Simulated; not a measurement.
InSe: band-structure calculation

The run: band-structure calculation of InSe (4 atoms in the cell). Method and program: DFT PBEsol, scalar-relativistic, plane waves, PAW, no spin polarisation.

The structure derives from an entry of the Crystallography Open Database.

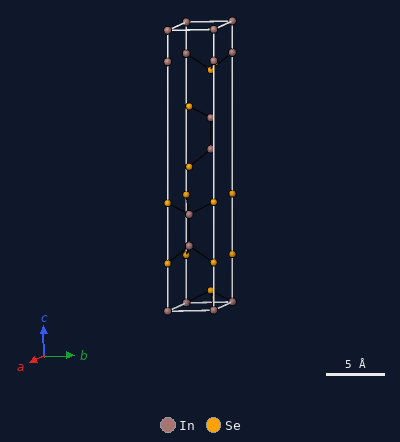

**Figure 1.** The input geometry (ball-and-stick view of the cell 3 times as large as that of the calculation, set on its symmetry axes, seen slightly off an axis). Near neighbours in the crystal (not all of them lie inside the picture): In has 1 In at 2.79 Å and 3 Se at 2.66 Å; Se has 3 In at 2.66 Å.

Summary:

```json
{"quantity": "outcome", "value": "converged"}
{"quantity": "space group (tolerance 0.01 Å)", "value": "R3m (160)"}
{"quantity": "electrons treated", "value": "58"}
{"quantity": "free energy", "value": "−21901.1525 eV"}
{"quantity": "Fermi energy", "value": "7.273 eV"}
{"quantity": "gap on the k-point mesh", "value": "0.20 eV"}
{"quantity": "gap on the band path", "value": "0.20 eV"}
{"quantity": "pressure", "value": "−0.79 GPa"}
{"quantity": "largest force (length of the vector)", "value": "0.166 eV/Å"}
{"quantity": "hardware", "value": "1 thread of Arm Neoverse V1, 24 GiB of memory available, shared host"}
{"quantity": "wall time", "value": "7.5 min"}
{"quantity": "peak memory", "value": "1.5 GiB"}
```

The input:
```yaml
crystal:
  lattice:
    - [2.0184887456, 1.1653750206, 8.3027171543]
    - [-2.0184887456, 1.1653750206, 8.3027171543]
    - [0.0, -2.3307500413, 8.3027171543]
  atoms:
    - { symbol: In, position: [-0.0003856651, -0.0003856651, -0.0003856651] }
    - { symbol: In, position: [0.1117587348, 0.1117587348, 0.1117587348] }
    - { symbol: Se, position: [0.6147242528, 0.6147242528, 0.6147242528] }
    - { symbol: Se, position: [0.8299026775, 0.8299026775, 0.8299026775] }
basis:
  ecutwfc: 420
kpoints:
  mp_grid: { grid: [12, 12, 12] }
  band_path:
    path:
      - [[0.0, 0.0, 0.0], [-0.5, -0.5, -0.5], [-0.5, -0.17980075, -0.82019925]]
      - [[-0.17980075, 0.17980075, -0.5], [0.0, 0.0, -0.5], [0.0, 0.0, 0.0], [0.0, 0.33990037, -0.33990037]]
      - [[-0.33990037, 0.0, -0.66009963], [-0.5, 0.0, -0.5], [0.0, 0.0, 0.0]]
    npoints: 14
hamiltonian:
  xc: pbesol
scf:
  occupations: { method: gaussian, width: 0.02 }
  n_extra_bands: 10
output:
  forces: true
  stress: true
  eigenvalues: true
  populations: true
  dos: { projected: true, de: 0.02, nscf_kmesh: { grid: [18, 18, 18] } }
  bader: true
  write_density: true
  write_potential: true
  elf: true
  volumetric_format: npy
```

Command:
```bash
dft run input.yaml --threads 1 --pin off --max-ram 2560MiB --backend cpu --events-out ev --progress --plain --runs-dir out
```

Output:
```
basis.fft_grid_basis auto: the FFT boxes are laid along the combinations [[1, -1, 0], [0, 1, 0], [0, -1, 1]] of the cell's own vectors, 4.037, 8.624 and 4.037 Å long. The dense box has 27×60×27 points. Along the cell's own vectors, as sized, it would have 60×60×60, 4.94 times as many. Of the 6 symmetry operations that the crystal satisfies within crystal.symmetry.tolerance (time reversal apart; of a slab, those that keep its plane) the dense box along the cell's own vectors carries 6, and the one as laid loses 4 of those. basis.fft_grid_basis: typed keeps the cell's own vectors: state it where this run's energies or levels are differenced outside the engine with another run's, or held beside a run that keeps those vectors. Those combinations have planes normal to reciprocal vector 3, as the cell's own vectors have. Each planar average written beside output.write_density, output.write_potential has a row for each plane of the box: 27. The volumetric files lie along those combinations, not along the cell's own vectors: a cube or XSF file states them, and fields.json those of NumPy files.
scf.n_extra_bands = 10 over 29 filled bands (N_el = 58.0): the run solves 39 bands
Engine: dft, aarch64-unknown-linux-gnu
Pseudopotentials: kind: paw
Pseudopotential: In, paw, valence charge 13, recommended cutoff 420 eV (normal), In.paw
Pseudopotential: Se, paw, valence charge 16, recommended cutoff 420 eV (normal), Se.paw
Functional definition: PBEsol
  exchange = pbesol_x
  correlation = pbesol_c
Crystal: 4 atoms, lattice volume = 117.183 Å³
Basis set: ecut = 420 eV, 2295 PW (Γ), FFT grids on a1−a2, a2, −a2+a3, exchange–correlation on 54×120×54 points (8 copies of the dense FFT grid, shifted against one another)
Bands: 39, of which v1, the nominal top of the filled ones, is band 29 counted from 1 (28 counted from 0)
Symmetry: 6 space group operations
Space group: R3m (ITA 160), of the structure as read, at distance tolerance 4.9e-5 Å
k-points: 189 of 1728 (time reversal used)
Non-local potential: In, projectors of the file, l = 0: 2, l = 1: 2, l = 2: 2, l = 3: 2
Non-local potential: Se, projectors of the file, l = 0: 2, l = 1: 2, l = 2: 3, l = 3: 1
PAW form: soft (Blöchl's): semilocal exchange-correlation on the pseudo side does not see the compensation charge
PAW frozen core: In, regenerated for the run's functional, and the local potential with it (the file was generated under x = pbe(κ = 0.804, μ = 0.2195149727645171), c = pbe(β = 0.06672455060314922))
PAW frozen core: Se, regenerated for the run's functional, and the local potential with it (the file was generated under x = pbe(κ = 0.804, μ = 0.2195149727645171), c = pbe(β = 0.06672455060314922))
PAW one-centre angular grid: In, 590 points (default); XC on 64 Gauss nodes
PAW one-centre angular grid: Se, 590 points (default); XC on 64 Gauss nodes
Initial density: superposition of atomic densities (neutral atoms: chi_scale 0, normalization atom), corrected by the library's trained network
Initial wavefunctions: pseudopotential atomic-orbital guess
Functional: x = pbesol(κ = 0.804, μ = 0.12345679012345678), c = pbesol(β = 0.046)
SCF iter   1: F=—  HF=-21901.164972 eV  |F-HF|=—  |Δ(HF+E_count)|=         —  Δρ=3.93e-3  dr2=4.18e-2  ethr=1.77e-3  ⟨swp⟩=6.7  Hψ=31621  notcnv=0  defer=47
preconditioner: auto → Resta (q_TF=auto, 2.427 Å⁻¹)  ε∞=2.9  [insulator: Δε(μ)=0.195 eV  Ē_g=15.373 eV  σ=0.020 eV  W_gap=1.00  n_scr=30 (ndim 8)  ℏωp=21.1 eV  f_vac=0.083  D(μ)=0.00/eV (n_scr^D=0)  ε∞_Penn≈2.9]
SCF iter   2: F=—  HF=-21901.153075 eV  |F-HF|=—  |Δ(HF+E_count)|=   1.19e-2  Δρ=1.68e-3  dr2=3.78e-3  ethr=7.21e-5  ⟨swp⟩=2.7  Hψ=10410  notcnv=0  defer=795
SCF iter   3: F=—  HF=-21901.152424 eV  |F-HF|=—  |Δ(HF+E_count)|=   6.50e-4  Δρ=7.22e-4  dr2=7.15e-4  ethr=6.52e-6  ⟨swp⟩=2.0  Hψ=11194  notcnv=0  defer=795
SCF iter   4: F=—  HF=-21901.152481 eV  |F-HF|=—  |Δ(HF+E_count)|=   5.67e-5  Δρ=2.12e-4  dr2=5.84e-5  ethr=1.23e-6  ⟨swp⟩=2.5  Hψ=9117  notcnv=0  defer=795
SCF iter   5: F=—  HF=-21901.152515 eV  |F-HF|=—  |Δ(HF+E_count)|=   3.41e-5  Δρ=3.47e-5  dr2=1.86e-6  ethr=1.01e-7  ⟨swp⟩=2.0  Hψ=8277  notcnv=0  defer=795
SCF iter   6: F=—  HF=-21901.152517 eV  |F-HF|=—  |Δ(HF+E_count)|=   1.98e-6  Δρ=1.32e-5  dr2=2.49e-7  ethr=3.21e-9  ⟨swp⟩=2.0  Hψ=12057  notcnv=0  defer=795
SCF iter   7: F=-21901.152517 eV  HF=-21901.152517 eV  |F-HF|=2.77e-8  |Δ(HF+E_count)|=   1.26e-7  Δρ=3.86e-6  dr2=1.87e-8  ethr=1.72e-10  ⟨swp⟩=13.5  Hψ=62968  notcnv=0
SCF 1 converged in 7 iterations: F = -21901.152517 eV  dr2 = 1.87e-8
  Residual-converged pass: ⟨swp⟩=1.0  Hψ=8132  notcnv=0  max |occ|·‖R‖ = 7.1e-9 eV (tolerance 1.0e-8 eV)  dr2=1.87e-8  dr2_onsite=7.43e-9  max |Δocc| = 5.5e-23
  greatest PAW one-centre occupation: 1.000 electrons in one spin orbital (limit 2), on the Se atom at site 3 (counted from 0), in its partial waves of l = 2
```

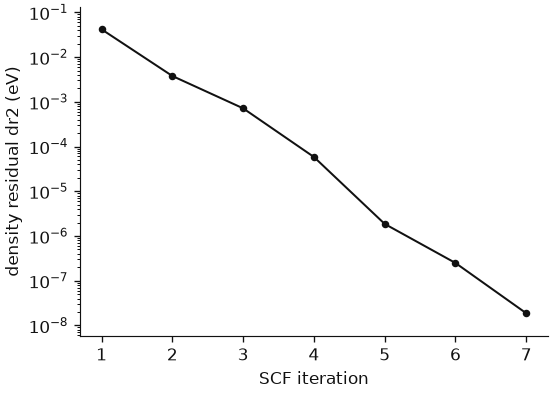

**Figure 2.** Convergence of the self-consistent field: density residual dr2 against the SCF iteration. The residual falls at every step.

```
NSCF: frozen V_eff on 101 k-points
NSCF: frozen V_eff on 580 k-points
SCF converged after 7 iterations
Free energy (F): -21901.152517 eV
Harris-Foulkes:  -21901.152517 eV  (|F-HF|=2.77e-8)
Internal energy: -21901.152517 eV  (E = F + TS)
E sigma→0 (E₀):  -21901.152517 eV
Fermi energy:    7.273039 eV
--- Per-component energies (eV) ---
  E_band       = -921.058765
  E_kinetic    = 722.197938
  E_local      = -7881.032050  (includes V_loc(G=0)·N_el)
  E_nonlocal   = -448.381824
  E_hartree    = 3625.614723
  E_xc         = -632.529527
  E_vxc        = -394.505843  (∫ρ·V_xc dr)
  E_paw        = -11904.098363  (= ΣΔE_a)
  E_vpaw       = -170.564284  (= ΣTr[D̂ρ^β])
  E_aug_tail   = -0.001165  (compensation charges beyond the density's cutoff)
  E_ewald      = -5385.410956
  E_core_change = 2.488706  (= ΣΔE_core)
  E_smearing   = -0.000000  (= −TS)
  E_closure    = -0.000000  (closes the sum)
  Σ components = -21901.152517   (vs F -21901.152517, Δ=0.00e0)
--- Forces (eV/Å), atoms counted from 1 ---
  atom   1  In     0.00000000     0.00000000    -0.05932499
  atom   2  In     0.00000000    -0.00000000     0.05207820
  atom   3  Se     0.00000000    -0.00000000     0.16647397
  atom   4  Se     0.00000000     0.00000000    -0.15919878
  max |Σ_I F_I| component: 2.84e-5 eV/Å
--- Stress (GPa, compression-positive) ---
       -0.857202       0.000000       0.000000
        0.000000      -0.857202      -0.000000
        0.000000      -0.000000      -0.648771
  P = ⅓ Tr σ = -0.7877 GPa (-7.877 kbar)
--- Band table (eV; the first three rows and the last of 189) ---
  k-point 0: bands = ["-40.3876", "-40.3876", "-40.3829", "-40.3829", "-40.3603", "-40.3603", "-40.3573", "-40.3573", "-40.3501", "-40.3477", "-7.6129", "-7.4219", "-7.4219", "-7.3361", "-7.3361", "-7.3281", "-7.3281", "-7.1527", "-7.1527", "-7.1309", "-6.3838", "-5.9132", "0.7734", "3.7313", "5.5405", "5.7888", "5.7888", "5.9312", "5.9312", "8.8085", "9.0823", "11.3779", "11.3779", "12.1925", "12.4966", "12.4966", "14.4897", "15.7073", "16.1142"]
  k-point 1: bands = ["-40.3876", "-40.3876", "-40.3829", "-40.3829", "-40.3603", "-40.3603", "-40.3573", "-40.3573", "-40.3501", "-40.3477", "-7.6127", "-7.4502", "-7.4209", "-7.3641", "-7.3313", "-7.3301", "-7.3246", "-7.1740", "-7.1533", "-7.1008", "-6.3056", "-5.8508", "0.8257", "3.5891", "5.1745", "5.6296", "5.6958", "5.8605", "5.9689", "8.9633", "9.4649", "10.9623", "11.4461", "12.1042", "12.3981", "12.6599", "14.5808", "15.2495", "15.9990"]
  k-point 2: bands = ["-40.3876", "-40.3875", "-40.3829", "-40.3828", "-40.3603", "-40.3603", "-40.3573", "-40.3573", "-40.3501", "-40.3477", "-7.6170", "-7.5090", "-7.4304", "-7.4191", "-7.3353", "-7.3182", "-7.3141", "-7.1910", "-7.1549", "-7.0648", "-6.0982", "-5.6812", "0.9610", "3.1836", "4.3858", "5.3709", "5.4716", "5.6663", "6.0802", "9.1551", "9.7321", "10.6943", "11.5777", "11.5985", "12.7883", "13.0447", "13.8873", "15.2953", "15.9759"]
  k-point 188: bands = ["-40.3876", "-40.3876", "-40.3829", "-40.3829", "-40.3603", "-40.3603", "-40.3573", "-40.3573", "-40.3501", "-40.3477", "-7.6130", "-7.4222", "-7.4222", "-7.3359", "-7.3359", "-7.3282", "-7.3282", "-7.1526", "-7.1526", "-7.1406", "-6.2471", "-6.0601", "1.1507", "2.7818", "5.7185", "5.7185", "6.0103", "6.0103", "7.1708", "7.3753", "9.1680", "11.2767", "11.2767", "12.6497", "12.6497", "12.8654", "14.8579", "15.7292", "15.7292"]
--- Löwdin populations: 4 sites ---
  site symbol       q [e]
     0     In     12.7864
     1     In     12.7855
     2     Se     16.1655
     3     Se     16.1594
  spilling = 0.001780 (of n_electrons = 58.000000)
--- Bader charges: 4 sites ---
  site symbol  charge [e]  shift [e]
     0     In      0.6658     0.0016
     1     In      0.6652     0.0016
     2     Se     -0.6650     0.0016
     3     Se     -0.6660     0.0016
  estimated error of the sums over rays = 3.6e-4 e
```

File bader_charges.tsv:
```
# site	symbol	x_ang	y_ang	z_ang	partial_charge_e	electrons	volume_ang3	relative_density_drop	shared_charge_e	partial_wave_shift_e
# quadrature_error_electrons = 3.6e-4
0	In	0.0000	0.0000	-0.0096	0.66575	48.33425	25.42	-	0.66575	0.00158
1	In	0.0000	0.0000	2.7837	0.66519	48.33481	25.55	-	0.66519	0.00159
2	Se	0.0000	0.0000	15.3116	-0.66496	34.66496	33.24	-	-0.66496	0.00158
3	Se	0.0000	0.0000	20.6713	-0.66597	34.66597	32.96	-	-0.66597	0.00159
```

File populations.tsv:
```
# site	symbol	l	j	q
# orbitals = lowdin
# n_electrons = 58.000000
# spilling = 0.001780
0	In	0_5S	-	1.144779
0	In	1_5P	-	1.655490
0	In	2_4D	-	9.986092
1	In	0_5S	-	1.145158
1	In	1_5P	-	1.654341
1	In	2_4D	-	9.985994
2	Se	0_4S	-	1.759350
2	Se	1_4P	-	4.406480
2	Se	2_3D	-	9.999661
3	Se	0_4S	-	1.757164
3	Se	1_4P	-	4.402521
3	Se	2_3D	-	9.999715
```

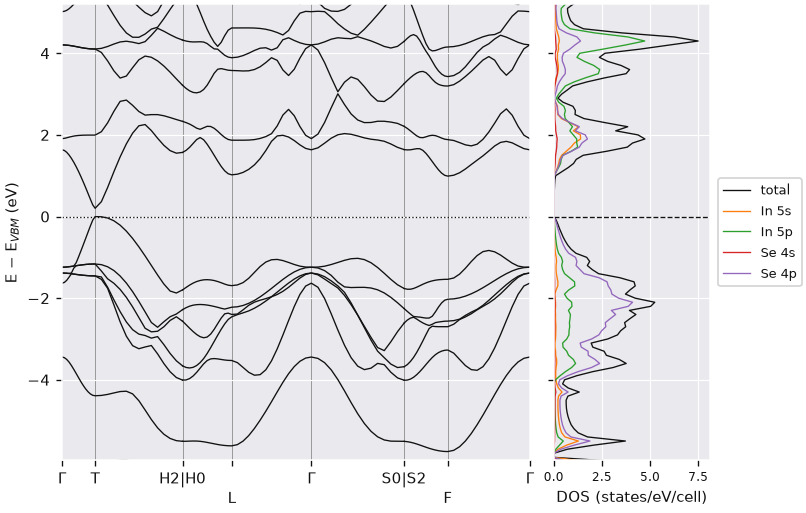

**Figure 3.** Band structure along Γ–T–H2|H0–L–Γ–S0|S2–F–Γ and density of states (projected on Löwdin-orthogonalised atomic shells), with energies from the valence-band top. There is a gap of 0.20 eV on this path, direct, at T.

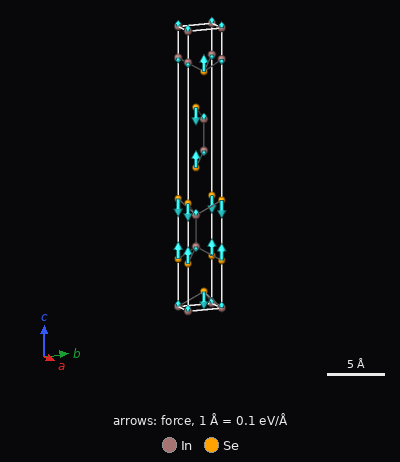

**Figure 4.** Forces on the atoms as teal arrows (ball-and-stick view of the cell 3 times as large as that of the calculation, set on its symmetry axes, seen slightly off an axis). The largest act on Se3 (0.17 eV/Å); Se4 (0.16 eV/Å); In1 (0.06 eV/Å); In2 (0.05 eV/Å). Atoms are counted from 1 in the order of the input and aren't labelled in the picture. The geometry is not a stationary point of this energy.

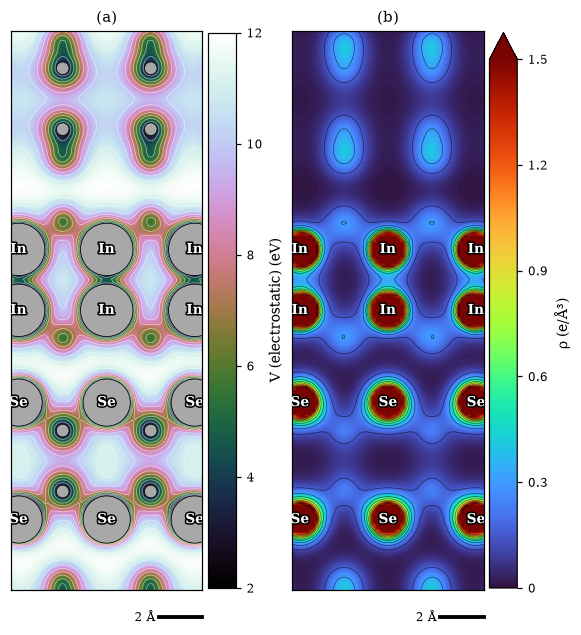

**Figure 5.** (a) electrostatic potential energy of an electron; (b) valence electron density on the (100) plane of the conventional cell. Grey discs, where drawn, cover atomic cores. The plane passes through In and Se nuclei. In–In (2.79 Å): ρ is about 0.33 e/Å³ halfway. Away from the nuclei the density in this plane falls to 0.008 e/Å³ at its lowest. Outside the cores the potential energy rises away from the atoms and is highest about 2.6 Å from the nearest atoms; outside the discs it spans about 10 eV, and its zero is arbitrary. The fields are those of the smooth PAW valence density.

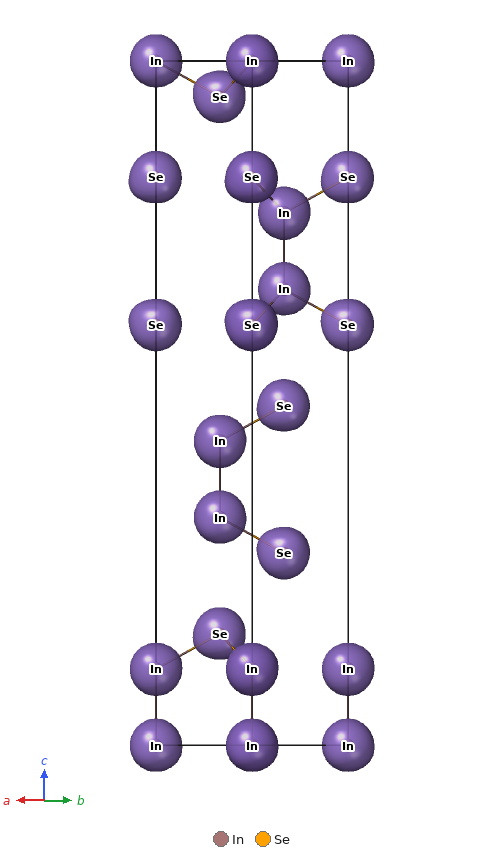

**Figure 6.** Isosurface of the valence charge density (pseudo) at 0.6 e/Å³ (purple), seen along [110]. Sticks mark near contacts. The outline is the cell set on symmetry axes. At this value the density breaks into separate islands; it holds about 75 % of the electrons treated as valence (semicore included). It is pinched off along the In–Se (2.66 Å) and In–In (2.79 Å) contacts. On the grid the lowest density along these lines, outside the cores, is 0.38 e/Å³ (In–Se, 2.66 Å) and 0.33 e/Å³ (In–In, 2.79 Å).
